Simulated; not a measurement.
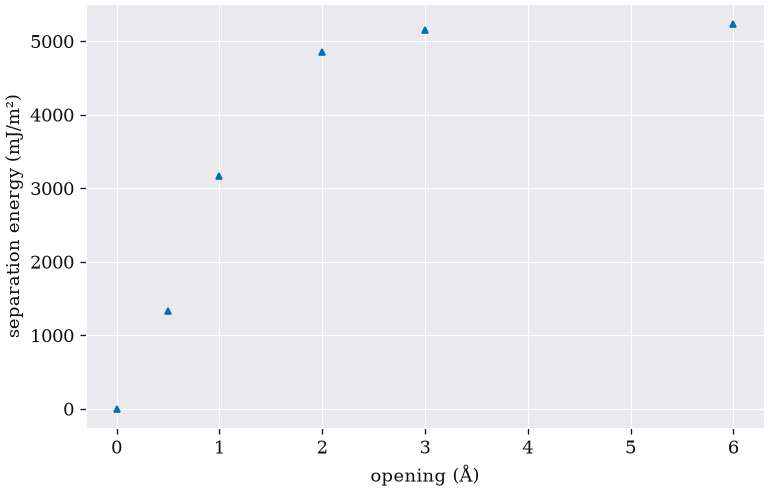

Plotted: separation energy against opening for TaSi₂, space group P6_422 (No. 181).

The given structure:
```xyz
18
Lattice="-4.7800 0.0000 0.0000 -2.3900 -4.1396 0.0000 0.0000 0.0000 13.1095" Properties=species:S:1:pos:R:3 pbc="T T T"
Ta   -2.3900    0.0000    9.8321
Ta   -2.3900    0.0000    3.2774
Ta   -5.9750   -2.0698    1.0925
Ta   -5.9750   -2.0698    7.6472
Ta   -3.5850   -2.0698   12.0171
Ta   -3.5850   -2.0698    5.4623
Si   -2.3900   -2.8292    9.8321
Si   -2.3900   -2.8292    3.2774
Si   -3.5248   -3.4844    1.0925
Si   -3.5248   -3.4844    7.6472
Si   -1.1348   -0.6552   12.0171
Si   -1.1348   -0.6552    5.4623
Si   -4.7800   -1.3104    9.8321
Si   -4.7800   -1.3104    3.2774
Si   -3.6452   -0.6552    1.0925
Si   -3.6452   -0.6552    7.6472
Si   -6.0351   -3.4844   12.0171
Si   -6.0351   -3.4844    5.4623
```

How it was computed, with an electronic-structure code: rigid opening of a crystal across a plane by lengthening cell vector c along the normal, one cut a cell, unrelaxed, by plane-wave density functional theory with PAW datasets, free energies less that of the undisturbed cell; scalar-relativistic. Level: r2SCAN, no spin polarisation.

- wave cutoff: 500 eV
- k mesh: 9×9×3
- occupations: Gaussian
- smearing width: 0.15 eV
- k shift: (0, 0, 0) (mesh steps)
- start: relaxed
- height of the cut: 0 (fraction of cell vector c)

From this curve and the settings, what does the calculation give for the traction at the same points?

The traction goes from −0.13 GPa at opening 0.0 Å to 0.02 GPa at 6.0 Å, not monotonically, with a high of 39.03 GPa at 0.5 Å.

```json
{"opening (Å)": "0.0", "traction (GPa)": "-0.13"}
{"opening (Å)": "0.5", "traction (GPa)": "39.03"}
{"opening (Å)": "1.0", "traction (GPa)": "31.37"}
{"opening (Å)": "2.0", "traction (GPa)": "6.15"}
{"opening (Å)": "3.0", "traction (GPa)": "1.23"}
{"opening (Å)": "6.0", "traction (GPa)": "0.02"}
```

Cost: 6 of the runs behind this (r2SCAN single point; inputs of 18 atoms) needed 66 s to 2.5 min of wall time each (median 2.1 min), on 2 threads of Arm Neoverse V2. Launch command: `dft run input.yaml --threads 2 --pin off --max-ram 5120MiB --backend cpu --events-out ev --progress --plain --runs-dir out`. The hosts were shared with other jobs. The program was a development build.
